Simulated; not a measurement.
Here is a crystal structure:

```xyz
20
Lattice="5.7886 0.0000 0.0000 0.0000 5.7886 0.0000 0.0000 0.0000 8.3500" Properties=species:S:1:pos:R:3 pbc="T T T"
Sr    2.8943    0.0000    2.0875
Sr    0.0000    2.8943    2.0875
Hf    2.8943    2.8943    0.0000
Hf    0.0000    0.0000    0.0000
O     1.1303    4.0246    0.0000
O     1.7640    1.1303    0.0000
O     4.0246    4.6583    0.0000
O     4.6583    1.7640    0.0000
O     2.8943    2.8943    2.0875
O     0.0000    0.0000    2.0875
Sr    0.0000    2.8943    6.2625
Sr    2.8943    0.0000    6.2625
Hf    0.0000    0.0000    4.1750
Hf    2.8943    2.8943    4.1750
O     4.0246    1.1303    4.1750
O     4.6583    4.0246    4.1750
O     1.1303    1.7640    4.1750
O     1.7640    4.6583    4.1750
O     0.0000    0.0000    6.2625
O     2.8943    2.8943    6.2625
```

Q: Work out the structure from the coordinates.

A: The solid is SrHfO₃. It is body-centred tetragonal, space group I4/mcm (No. 140). Atoms per cell: 20 (4 Sr, 4 Hf, 12 O). The coordination, counted out to bonding distance, is Sr 12, Hf 6 and O 6.

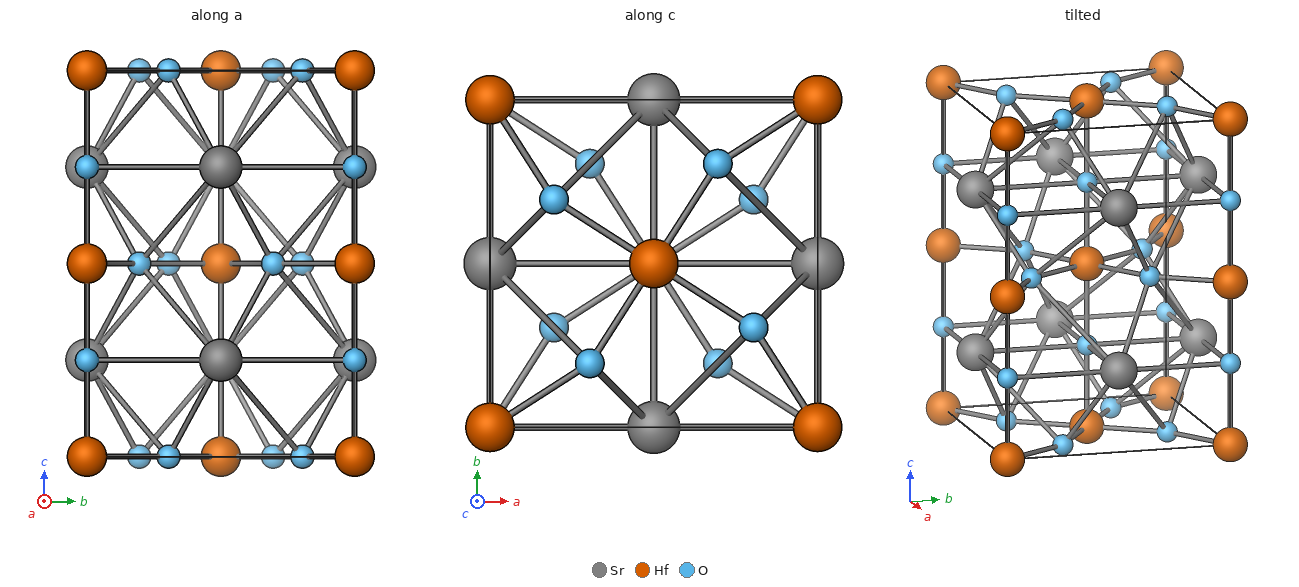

A ball-and-stick rendering, viewed along the a axis, along the c axis and slightly off an axis. The conventional unit cell is outlined; an atom on or near a face, edge or corner is repeated at each equivalent position. Colours: strontium grey, hafnium orange, oxygen blue.

Its origin is a structure listed in the Materials Project. The geometry is the end of a relaxation with the program, DFT PBE, scalar-relativistic, plane waves, PAW.

Time and hardware: the PBE cell relaxation behind this (10 atoms in its input) took 62 s of wall time on one thread of Intel Xeon Platinum 8259CL (Skylake/Cascade Lake), with a peak memory of 0.6 GiB. Launch command: `dft run input.yaml --threads 1 --pin off --max-ram 2560MiB --backend cpu --events-out ev --progress --plain --runs-dir out`. The host was shared, so the time is rough. The program was a development build.
